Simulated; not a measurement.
**Ti6CO: single-point calculation**

Ti6CO (slab, 8 atoms in the cell), computed with DFT PBE+D3(BJ), scalar-relativistic, plane waves, PAW, PAW set soft_1, no spin polarisation.

The structure derives from an entry of the Crystallography Open Database. Figures and captions count atoms from 1; the log counts them from 0 in places.

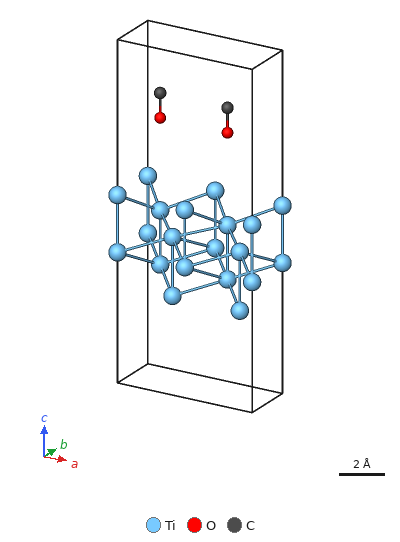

Figure 1. The input geometry (ball-and-stick view of the 2 × 1 repeat of the cell, with the vacuum cut short, seen slightly off an axis). An atom can appear more than once, as a periodic image.

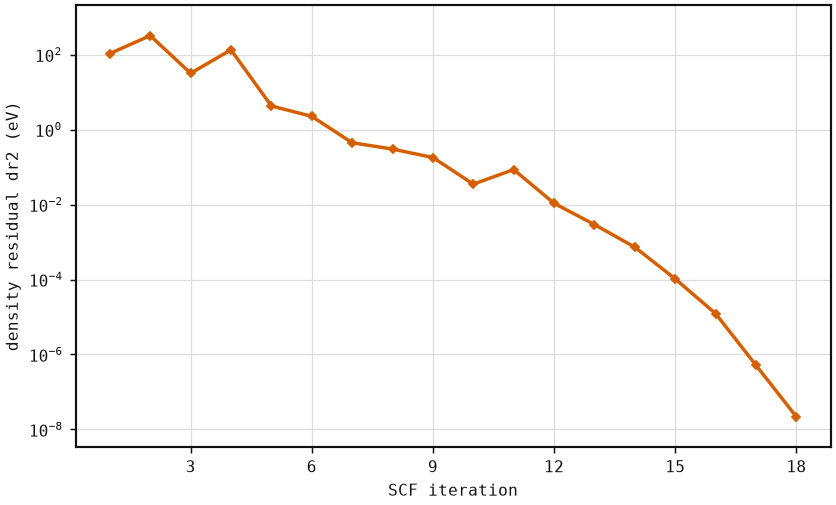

Figure 2. Convergence of the self-consistent field: density residual dr2 against the SCF iteration. The residual falls unevenly and jumps up by a factor of two or more 3 times on the way down.

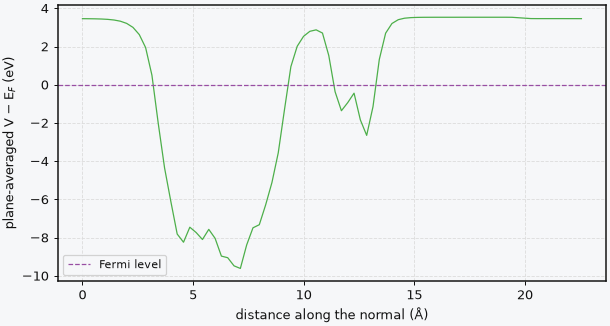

Figure 3. Plane average of the electrostatic potential energy of an electron across the cell, from the Fermi level. The vacuum level lies 3.53 eV above the Fermi level on the upper side and 3.46 eV on the lower.

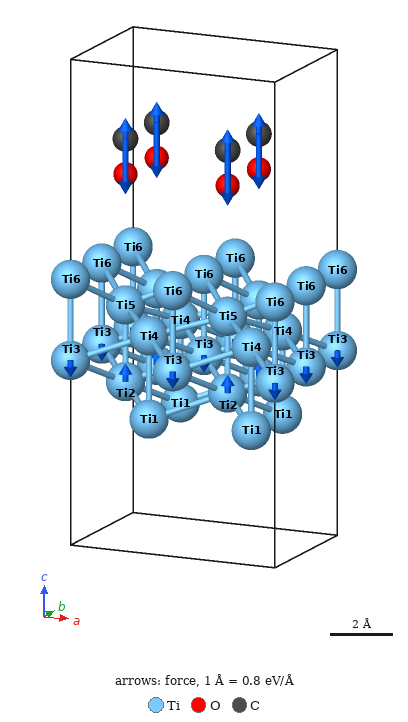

Figure 4. Forces on the atoms as blue arrows (ball-and-stick view of the 2 × 2 repeat of the cell, with the vacuum cut short, seen slightly off an axis; atoms are numbered from 1 in the order of the input); the smallest are left out. The largest act on O7 (1.47 eV/Å); C8 (1.45 eV/Å); Ti2 (0.48 eV/Å); Ti3 (0.45 eV/Å). The geometry is not a stationary point of this energy.

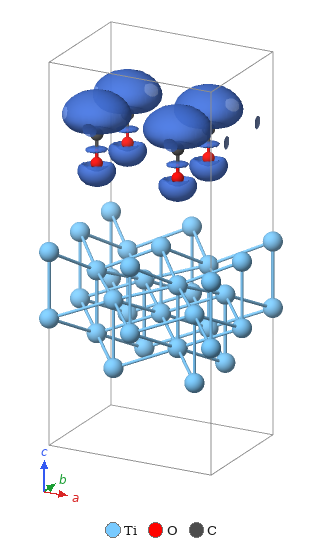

Figure 5. Isosurface of the electron localisation function at 0.8 (blue), seen slightly off an axis. Only the valence region is drawn (cores and ρ < 0.01 e/Å³ removed). Sticks mark near contacts. Values along some short contacts: C–O (1.15 Å): the ELF peaks at about 0.85 between the atoms (inside overlapping PAW spheres, so only a guide); a double or triple bond. Ti–Ti (2.50 Å): the ELF is about 0.15 at the midpoint (no localised pair between them). The fields are those of the smooth PAW valence density.

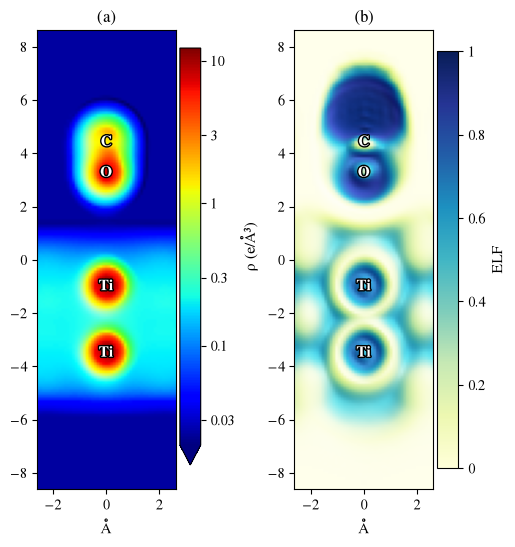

Figure 6. (a) valence electron density; (b) ELF on the (010) plane of the calculation cell, a cut from vacuum to vacuum. C–O (1.15 Å): ρ at the midpoint is about 4 e/Å³; the ELF peaks at about 0.85 between the atoms (inside overlapping PAW spheres, so only a guide); a multiple bond by its length, whose ELF region spreads away from the axis. Ti–Ti (2.50 Å): ρ is about 0.31 e/Å³ halfway; the ELF is about 0.15 at the midpoint; no shared electron pair. The density dies away to nearly zero in the vacuum. The strong features right at Ti lie inside the PAW spheres (semicore, d or f shells) and say nothing about bonding.

These pictures come from the run below.

### Input file
```yaml
crystal:
  lattice:
    - [4.5189557244, 0.0, 0.0]
    - [-2.2594778622, 3.9135304559, 0.0]
    - [0.0, 0.0, 22.8376940545]
  atoms:
    - { symbol: Ti, position: [0.6666666667, 0.3333333333, 0.1751490317] }
    - { symbol: Ti, position: [0.3333333333, 0.6666666667, 0.2155396233] }
    - { symbol: Ti, position: [0.0, 0.0, 0.255930215] }
    - { symbol: Ti, position: [0.6666666667, 0.3333333333, 0.2940630342] }
    - { symbol: Ti, position: [0.3333333333, 0.6666666667, 0.3250246441] }
    - { symbol: Ti, position: [0.0, 0.0, 0.3716528488] }
    - { symbol: O, position: [0.3333333333, 0.6666666667, 0.5117720741] }
    - { symbol: C, position: [0.3333333333, 0.6666666667, 0.5621274207] }
basis:
  ecutwfc: 420
kpoints:
  mp_grid: { grid: [6, 6, 1] }
hamiltonian:
  xc: pbe
  pseudopotentials: { kind: paw, paw: { folder: soft_1 } }
  dispersion: d3bj
scf:
  occupations: { method: gaussian, width: 0.1 }
output:
  forces: true
  eigenvalues: true
  write_density: true
  write_potential: true
  elf: true
  volumetric_format: npy
efield:
  axis: 3
  dipole_correction: true
  ramp_width: 0.04
```

Launch command:
```bash
dft run input.yaml --threads 1 --pin off --max-ram 3072MiB --backend cpu --events-out ev --progress --plain --runs-dir out
```

### What the program printed
```
Engine: dft, x86_64-unknown-linux-gnu
Pseudopotentials: kind: paw
Pseudopotential: Ti, paw, valence charge 12, recommended cutoff 420 eV (normal), [file]
Pseudopotential: O, paw, valence charge 6, recommended cutoff 420 eV (normal), [file]
Pseudopotential: C, paw, valence charge 4, recommended cutoff 420 eV (normal), [file]
Functional definition: PBE
  parameter kappa = 0.804
  parameter beta = 0.06672455060314922
  exchange = pbe_x(kappa = kappa, mu = beta*pi^2/3)
  correlation = pbe_c(beta = beta)
Crystal: 8 atoms, lattice volume = 403.886 Å³
Basis set: ecut = 420 eV, 7907 PW (Γ), exchange–correlation on 64×64×320 points (8 copies of the dense FFT grid, shifted against one another)
Bands: 50, of which v1, the nominal top of the filled ones, is band 41 counted from 1 (40 counted from 0)
Symmetry: 6 space group operations
Space group: P3m1 (ITA 156), of the structure as read, at distance tolerance 7.4e-5 Å
k-points: 7 of 36 (time reversal used)
Non-local potential: Ti, projectors of the file, l = 0: 3, l = 1: 2, l = 2: 3, l = 3: 1
Non-local potential: O, projectors of the file, l = 0: 2, l = 1: 2, l = 2: 1
Non-local potential: C, projectors of the file, l = 0: 2, l = 1: 2, l = 2: 1
PAW form: soft (Blöchl's): semilocal exchange-correlation on the pseudo side does not see the compensation charge
PAW one-centre angular grid: Ti, 590 points (default); XC on 64 Gauss nodes
PAW one-centre angular grid: O, 110 points (default); XC on 64 Gauss nodes
PAW one-centre angular grid: C, 110 points (default); XC on 64 Gauss nodes
Initial wavefunctions: pseudopotential atomic-orbital guess
Functional: x = pbe(κ = 0.804, μ = 0.2195149727645171), c = pbe(β = 0.06672455060314922)
SCF iter   1: F=—  HF=-15822.817582 eV  |F-HF|=—  |Δ(HF+E_count)|=         —  Δρ=7.12e-2  dr2=1.07e2  ethr=3.10e-3  p=0.000 e·Å  D=9.99e-7 V/Å  ΔV_dip=-0.00 eV  dr2_dipole=4.09e-2  V_vac-E_F(+/−)=8.31/8.31 eV  ⟨swp⟩=8.4  Hψ=1728  notcnv=0
efield: sawtooth ramp at fractional position 0.8486 (placed from the atoms, in the widest stretch of the axis that holds none; the zero of the levels goes with the place), width 0.0400; the density the first Hamiltonian is built on has a dipole p = 0.000 e·Å; the dipole correction subtracts the counter field D = 9.99e-7 V/Å, which shifts the + side's vacuum level by -0.00 eV against the − side's; the planar-averaged density in the ramp window peaks in size at 2.5e-6 e/Å³
preconditioner: auto → LDOS  [metal: Δε(μ)=0.056 eV  Ē_g=3.917 eV  σ=0.100 eV  W_gap=0.31  n_scr=68 (ndim 8)  ℏωp=10.5 eV  f_vac=0.538  D(μ)=13.95/eV (n_scr^D=96)  β→1.0]
SCF iter   2: F=—  HF=-15820.149163 eV  |F-HF|=—  |Δ(HF+E_count)|=    2.67e0  Δρ=7.83e-2  dr2=3.22e2  ethr=3.10e-3  p=0.190 e·Å  D=8.52e-2 V/Å  ΔV_dip=-1.94 eV  dr2_dipole=1.13e2  V_vac-E_F(+/−)=0.42/2.36 eV  ⟨swp⟩=12.7  Hψ=2785  notcnv=0  defer=11  recentre
SCF iter   3: F=—  HF=-15814.026217 eV  |F-HF|=—  |Δ(HF+E_count)|=    6.12e0  Δρ=4.13e-2  dr2=3.19e1  ethr=3.10e-3  p=0.015 e·Å  D=6.52e-3 V/Å  ΔV_dip=-0.15 eV  dr2_dipole=2.52e-3  V_vac-E_F(+/−)=5.98/6.12 eV  ⟨swp⟩=7.1  Hψ=1278  notcnv=0  defer=7
SCF iter   4: F=—  HF=-15819.519216 eV  |F-HF|=—  |Δ(HF+E_count)|=    5.49e0  Δρ=7.64e-2  dr2=1.34e2  ethr=3.10e-3  p=-0.897 e·Å  D=-4.02e-1 V/Å  ΔV_dip=9.18 eV  dr2_dipole=7.71e1  V_vac-E_F(+/−)=11.92/2.73 eV  ⟨swp⟩=7.3  Hψ=902  notcnv=0  defer=12  recentre
SCF iter   5: F=—  HF=-15812.292763 eV  |F-HF|=—  |Δ(HF+E_count)|=    7.23e0  Δρ=1.92e-2  dr2=4.27e0  ethr=3.10e-3  p=-0.266 e·Å  D=-1.19e-1 V/Å  ΔV_dip=2.73 eV  dr2_dipole=1.82e-1  V_vac-E_F(+/−)=6.87/4.15 eV  ⟨swp⟩=3.9  Hψ=763  notcnv=0  defer=9
SCF iter   6: F=—  HF=-15812.059910 eV  |F-HF|=—  |Δ(HF+E_count)|=   2.33e-1  Δρ=1.11e-2  dr2=2.26e0  ethr=3.10e-3  p=-0.324 e·Å  D=-1.45e-1 V/Å  ΔV_dip=3.32 eV  dr2_dipole=2.92e-1  V_vac-E_F(+/−)=7.12/3.81 eV  ⟨swp⟩=2.0  Hψ=439  notcnv=0  defer=9
SCF iter   7: F=—  HF=-15811.961872 eV  |F-HF|=—  |Δ(HF+E_count)|=   9.80e-2  Δρ=5.06e-3  dr2=4.46e-1  ethr=2.76e-3  p=-0.334 e·Å  D=-1.50e-1 V/Å  ΔV_dip=3.42 eV  dr2_dipole=3.16e-1  V_vac-E_F(+/−)=6.66/3.25 eV  ⟨swp⟩=2.6  Hψ=466  notcnv=0  defer=9
SCF iter   8: F=—  HF=-15811.910841 eV  |F-HF|=—  |Δ(HF+E_count)|=   5.10e-2  Δρ=3.01e-3  dr2=3.02e-1  ethr=5.44e-4  p=-0.260 e·Å  D=-1.16e-1 V/Å  ΔV_dip=2.66 eV  dr2_dipole=1.09e-1  V_vac-E_F(+/−)=6.07/3.41 eV  ⟨swp⟩=2.0  Hψ=571  notcnv=0  defer=9
SCF iter   9: F=—  HF=-15811.855007 eV  |F-HF|=—  |Δ(HF+E_count)|=   5.58e-2  Δρ=2.02e-3  dr2=1.80e-1  ethr=3.69e-4  p=-0.207 e·Å  D=-9.26e-2 V/Å  ΔV_dip=2.12 eV  dr2_dipole=8.26e-2  V_vac-E_F(+/−)=5.54/3.42 eV  ⟨swp⟩=2.0  Hψ=365  notcnv=0  defer=9
SCF iter  10: F=—  HF=-15811.771381 eV  |F-HF|=—  |Δ(HF+E_count)|=   8.36e-2  Δρ=1.54e-3  dr2=3.50e-2  ethr=2.19e-4  p=-0.067 e·Å  D=-2.98e-2 V/Å  ΔV_dip=0.68 eV  dr2_dipole=3.37e-3  V_vac-E_F(+/−)=4.10/3.42 eV  ⟨swp⟩=5.4  Hψ=646  notcnv=0  defer=10
SCF iter  11: F=—  HF=-15811.770179 eV  |F-HF|=—  |Δ(HF+E_count)|=   1.20e-3  Δρ=1.54e-3  dr2=8.57e-2  ethr=4.27e-5  p=0.047 e·Å  D=2.12e-2 V/Å  ΔV_dip=-0.48 eV  dr2_dipole=5.91e-2  V_vac-E_F(+/−)=3.06/3.54 eV  ⟨swp⟩=4.9  Hψ=737  notcnv=0  defer=6  recentre
SCF iter  12: F=—  HF=-15811.766938 eV  |F-HF|=—  |Δ(HF+E_count)|=   3.24e-3  Δρ=6.24e-4  dr2=1.08e-2  ethr=4.27e-5  p=-0.052 e·Å  D=-2.35e-2 V/Å  ΔV_dip=0.54 eV  dr2_dipole=4.05e-3  V_vac-E_F(+/−)=3.99/3.45 eV  ⟨swp⟩=3.9  Hψ=651  notcnv=0  defer=8
SCF iter  13: F=—  HF=-15811.762794 eV  |F-HF|=—  |Δ(HF+E_count)|=   4.14e-3  Δρ=2.98e-4  dr2=2.93e-3  ethr=1.32e-5  p=-0.029 e·Å  D=-1.30e-2 V/Å  ΔV_dip=0.30 eV  dr2_dipole=1.46e-3  V_vac-E_F(+/−)=3.75/3.46 eV  ⟨swp⟩=2.3  Hψ=504  notcnv=0  defer=9
SCF iter  14: F=—  HF=-15811.761739 eV  |F-HF|=—  |Δ(HF+E_count)|=   1.05e-3  Δρ=1.25e-4  dr2=7.29e-4  ethr=3.57e-6  p=-0.017 e·Å  D=-7.47e-3 V/Å  ΔV_dip=0.17 eV  dr2_dipole=4.41e-4  V_vac-E_F(+/−)=3.63/3.46 eV  ⟨swp⟩=2.1  Hψ=448  notcnv=0  defer=9
SCF iter  15: F=—  HF=-15811.761499 eV  |F-HF|=—  |Δ(HF+E_count)|=   2.40e-4  Δρ=6.70e-5  dr2=1.04e-4  ethr=8.90e-7  p=-0.010 e·Å  D=-4.50e-3 V/Å  ΔV_dip=0.10 eV  dr2_dipole=5.44e-5  V_vac-E_F(+/−)=3.56/3.46 eV  ⟨swp⟩=2.1  Hψ=454  notcnv=0  defer=9
SCF iter  16: F=—  HF=-15811.761454 eV  |F-HF|=—  |Δ(HF+E_count)|=   4.53e-5  Δρ=2.17e-5  dr2=1.23e-5  ethr=1.27e-7  p=-0.008 e·Å  D=-3.45e-3 V/Å  ΔV_dip=0.08 eV  dr2_dipole=6.12e-6  V_vac-E_F(+/−)=3.54/3.46 eV  ⟨swp⟩=2.3  Hψ=537  notcnv=0  defer=4
SCF iter  17: F=—  HF=-15811.761645 eV  |F-HF|=—  |Δ(HF+E_count)|=   1.91e-4  Δρ=1.03e-5  dr2=5.16e-7  ethr=1.50e-8  p=-0.007 e·Å  D=-3.04e-3 V/Å  ΔV_dip=0.07 eV  dr2_dipole=1.44e-9  V_vac-E_F(+/−)=3.53/3.46 eV  ⟨swp⟩=2.4  Hψ=460  notcnv=0  defer=4
SCF iter  18: F=-15811.761645 eV  HF=-15811.761645 eV  |F-HF|=9.20e-9  |Δ(HF+E_count)|=   1.12e-7  Δρ=1.74e-6  dr2=2.18e-8  ethr=1.22e-10  p=-0.007 e·Å  D=-3.06e-3 V/Å  ΔV_dip=0.07 eV  dr2_dipole=7.86e-9  V_vac-E_F(+/−)=3.53/3.46 eV  ⟨swp⟩=23.4  Hψ=3319  notcnv=0
SCF 1 converged in 18 iterations: F = -15811.761645 eV  dr2 = 2.18e-8
  greatest PAW one-centre occupation: 0.999 electrons in one spin orbital (limit 2), on the Ti atom at site 2 (counted from 0), in its partial waves of l = 0
WARN: The output density's exchange-correlation potential varies sharply where the density is thin. Do not read a vacuum level from v_tot or v_xc, or from such a field of the output density. On a cell that repeats whose density bears no net charge and no dipole along the vacuum's axis use v_es (v_loc + v_h of the components); under efield.dipole_correction with no amplitude use v_es + v_field, which holds any external_charges[].barrier, or the levels of the report's work_function block, which leave it out; under a non-zero efield.amplitude the vacuum is tilted and has no level; on a cell that repeats and bears such a dipole with no correction it is tilted too, and efield.dipole_correction with no amplitude gives each side of its ramp a level where efield: is served; in a cell that repeats whose density bears a net charge (total_charge, or a fill off its count) it is curved and has none; of a slab under crystal.periodic whose density bears no net charge use v_es, which has a level on each side, short of where the two are joined; of another it falls or rises all the way out and has none; of a slab beside external_charges read slab_vacuum_level instead, which it has where they leave it neutral. The grid or the basis barely resolves most such structure, and the values can differ between equally converged runs; as a rule a tighter scf.convergence.dr2_threshold does not remove it. Where the density itself ripples (under the LDA too) a higher basis.ecutwfc lessens it. The files hold the spikes' plane waves up to the density's cutoff. Files: v_tot_of_output_density and the like, and their columns of v_z.tsv (output.write_potential); v_xc_of_output_density and the like, and their columns of v_comp_z.tsv (output.write_potential_components). Measured: with its Gaussian average of σ = 0.25 Å subtracted twice, the exchange-correlation potential is over 0.1 eV at 610 of the grid points where the equally averaged density (valence and model cores) is under 1e-3 e/Å³, and 1.27 eV at the most among them, at an averaged density of 9.3e-4 e/Å³. The input density's (outcome.potential() and, of a run that writes arrays, v_tot and v_xc) is over 0.1 eV, so measured, at 631 points of its own thin density, 1.27 eV at the most. See output.write_potential in the manual, Limitations
SCF converged after 18 iterations
Free energy (F): -15811.761645 eV
Harris-Foulkes:  -15811.761645 eV  (|F-HF|=9.20e-9)
Internal energy: -15811.698465 eV  (E = F + TS)
E sigma→0 (E₀):  -15811.730055 eV
Entropy (-TS):   -0.063180 eV (-7.898 meV/atom)
Fermi energy:    1.452864 eV
Dipole field:    D = -0.003148 V/Å  (p = -0.007026 e·Å, saw-weighted, corrected)
Work function:   Φ+ = 3.5308 eV   Φ− = 3.4589 eV
Levels:          The Fermi level and band energies are counted from a zero that moves with the ramp; work functions are not
--- Per-component energies (eV) ---
  E_band       = -1888.123461
  E_kinetic    = 1934.212280
  E_local      = -63699.813991  (includes V_loc(G=0)·N_el)
  E_nonlocal   = 447.674744
  E_hartree    = 30770.141243
  E_xc         = -806.786922
  E_vxc        = -1009.857416  (∫ρ·V_xc dr)
  E_paw        = -6518.882077  (= ΣΔE_a)
  E_vpaw       = -1100.270143  (= ΣTr[D̂ρ^β])
  E_aug_tail   = 0.000312  (compensation charges beyond the density's cutoff)
  E_efield     = 0.000011  (sawtooth field / dipole correction)
  E_vefield    = -0.378191  (∫n·V_field dr)
  E_ewald      = 22064.113660
  E_disp       = -2.357724  (pairwise vdW)
  E_smearing   = -0.063180  (= −TS)
  E_closure    = 0.000000  (closes the sum)
  Σ components = -15811.761645   (vs F -15811.761645, Δ=0.00e0)
--- Forces (eV/Å), atoms counted from 1 ---
  atom   1  Ti    -0.00000000     0.00000000     0.02478580
  atom   2  Ti     0.00000000    -0.00000000     0.47712213
  atom   3  Ti    -0.00000000     0.00000000    -0.44906587
  atom   4  Ti     0.00000000    -0.00000000    -0.01486474
  atom   5  Ti     0.00000000    -0.00000000     0.00033897
  atom   6  Ti     0.00000000    -0.00000000    -0.05677729
  atom   7  O      0.00000000     0.00000000     1.47018191
  atom   8  C     -0.00000000     0.00000000    -1.45169294
  max |Σ_I F_I| component: 2.79e-5 eV/Å
--- Band table (eV; the first three rows and the last of 7) ---
  k-point 0: bands = ["-55.5117", "-55.5087", "-54.9032", "-54.7696", "-54.6858", "-54.5937", "-31.8925", "-31.8568", "-31.8030", "-31.8030", "-31.7873", "-31.7873", "-31.3437", "-31.3437", "-31.2991", "-31.1991", "-31.1991", "-31.0485", "-31.0313", "-30.8767", "-30.8767", "-30.7541", "-30.7541", "-30.6551", "-24.5179", "-9.6231", "-7.0930", "-7.0930", "-4.6721", "-3.6621", "-1.7237", "-0.4280", "-0.4280", "0.1855", "0.5210", "0.5210", "0.7118", "1.0290", "1.0290", "1.2515", "1.2515", "1.3515", "1.4964", "1.4964", "2.0321", "2.1086", "2.3032", "2.3032", "2.6144", "2.6144"]
  k-point 1: bands = ["-55.5108", "-55.5082", "-54.8919", "-54.7730", "-54.6917", "-54.5975", "-31.8964", "-31.8622", "-31.8109", "-31.8033", "-31.7920", "-31.7881", "-31.3790", "-31.3751", "-31.2862", "-31.1536", "-31.1415", "-31.0593", "-31.0259", "-30.8731", "-30.8630", "-30.7952", "-30.7545", "-30.6526", "-24.5169", "-9.6175", "-7.1292", "-7.1010", "-4.6246", "-3.3462", "-1.5040", "-0.3678", "-0.2562", "0.0540", "0.2455", "0.5845", "0.6195", "0.9590", "1.0747", "1.2521", "1.3643", "1.3944", "1.6238", "1.7036", "2.0659", "2.1828", "2.2599", "2.4171", "2.5822", "2.6389"]
  k-point 2: bands = ["-55.5089", "-55.5073", "-54.8631", "-54.7847", "-54.7049", "-54.6051", "-31.9055", "-31.8725", "-31.8278", "-31.8007", "-31.7996", "-31.7876", "-31.4204", "-31.4058", "-31.2268", "-31.1260", "-31.0922", "-31.0861", "-30.9570", "-30.9182", "-30.8636", "-30.8205", "-30.7570", "-30.6463", "-24.5147", "-9.6062", "-7.1974", "-7.1163", "-4.5315", "-2.4749", "-0.9675", "-0.4058", "-0.2959", "-0.0027", "0.2024", "0.5543", "0.7189", "0.7817", "1.0927", "1.2736", "1.3645", "1.5558", "1.8129", "1.9116", "2.0900", "2.2021", "2.2693", "2.2725", "2.5184", "2.7029"]
  k-point 6: bands = ["-55.5074", "-55.5066", "-54.8280", "-54.8019", "-54.7204", "-54.6103", "-31.9135", "-31.8835", "-31.8267", "-31.8075", "-31.7930", "-31.7783", "-31.4677", "-31.3530", "-31.2735", "-31.1397", "-31.1054", "-31.0720", "-30.9105", "-30.8900", "-30.8554", "-30.8072", "-30.8004", "-30.6374", "-24.5131", "-9.5978", "-7.1883", "-7.1868", "-4.4621", "-1.0271", "-0.9733", "-0.8435", "-0.1409", "-0.0496", "0.1461", "0.7202", "0.7722", "1.1203", "1.4369", "1.4559", "1.6013", "1.6535", "1.6642", "1.8293", "1.8607", "2.0532", "2.1331", "2.1549", "2.1653", "2.7650"]
```

### Key numbers

```csv
quantity,value
outcome,converged
electrons treated,82
free energy,−15811.7616 eV
"work function, top face",3.53 eV
"work function, bottom face",3.46 eV
Fermi energy,1.453 eV
gap on the k-point mesh,none (metallic)
work function (upper face),3.53 eV
largest force (length of the vector),1.470 eV/Å
hardware,"1 thread of AMD EPYC (Zen 5), 32 GiB of memory available, shared host"
wall time,9.4 s
peak memory,0.58 GiB
```

### Notes

Warnings of the run: the exchange-correlation potential is rough where the density is thin.
